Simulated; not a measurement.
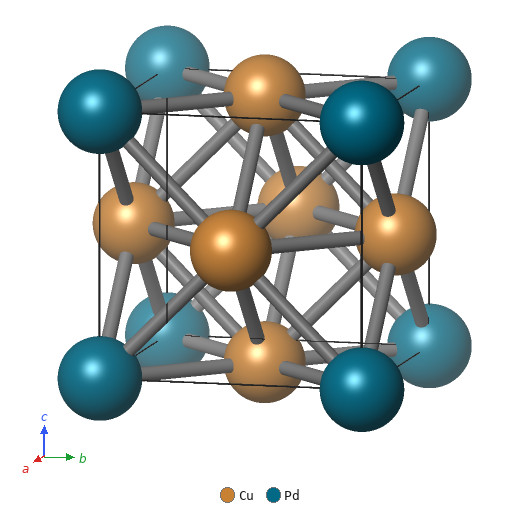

Ball-and-stick representation of a periodic structure, projected slightly off an axis. The edges of the conventional unit cell are marked.

The cell is given by a = 3.72 Å, b = 3.72 Å, c = 3.72 Å, α = 90.00°, β = 90.00°, γ = 90.00°.

**Find the formula by counting the atoms in the cell.**

Cu3Pd. The cell holds 3 Cu, 1 Pd, counting shared atoms by their share.

**What space-group symmetry does the structure have?**

Pm-3m (No. 221), with Cu on 3c and Pd on 1a.

**Name the structure type.**

Cu₃Au (L1₂) type.

**Describe the connectivity.**

The bonds build a three-dimensional framework.

It derives from a structure as deposited in the Crystallography Open Database. Earlier steps of the study may have refined or changed the cell and positions. It went into a calculation with the program.

Run time: the PBE single point behind this (4 atoms in its input) took 52 s of wall time on one thread of Arm Neoverse V2. The host was shared with other jobs. The program was a development build.
